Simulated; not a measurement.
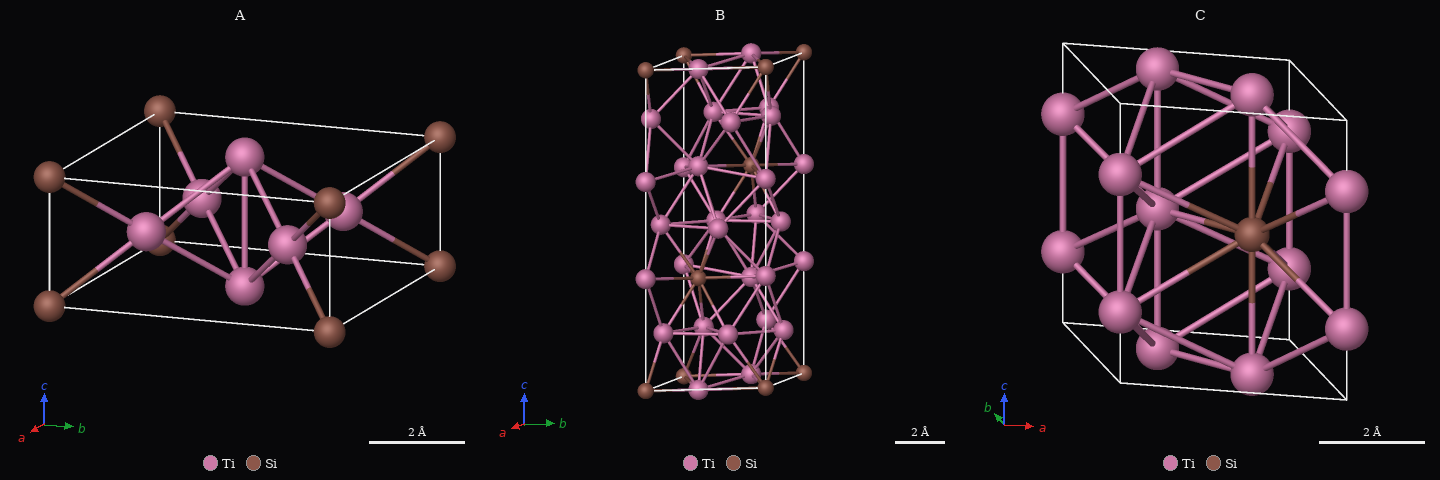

Three structures of Ti5Si, each relaxed to rest (conventional cells in solid outline, small ones repeated, each panel with its own scale). Method: DFT PBE, scalar-relativistic, plane waves, PAW, without spin polarisation.

**What are the structures shown?**

A: 6 atoms a cell on a primitive tetragonal lattice, P4/mmm; B: 18 atoms a cell on a rhombohedral (trigonal R) lattice, R32; C: 6 atoms a cell on a primitive hexagonal lattice, P-6m2.

**Rank them by energy, lowest first.**

B, then C (+117 meV/atom) and A (+576 meV/atom), energies at zero smearing.

**Collect the results in a table.**

| panel | structure | E − E(lowest) (meV/atom) | volume (Å³/atom) | gap (eV) |
| --- | --- | --- | --- | --- |
| B | R32 | 0 | 16.3 | metal |
| C | P-6m2 | 117 | 16.3 | metal |
| A | P4/mmm | 576 | 19.1 | metal |

Some of these may be structure types tried for this composition rather than known phases, and the most stable form need not be among them. Gaps are taken on the k-mesh, the band path or extra points of each run.

Wall-clock times with 6 atoms in the input: PBE cell relaxation (2 runs), 29 to 82 s each; PBE single point, 6.8 min. They ran on one thread of various AMD EPYC, Arm Neoverse and Intel Xeon processors. This isn't a like-for-like benchmark. The hosts were shared, and the program was a development build.
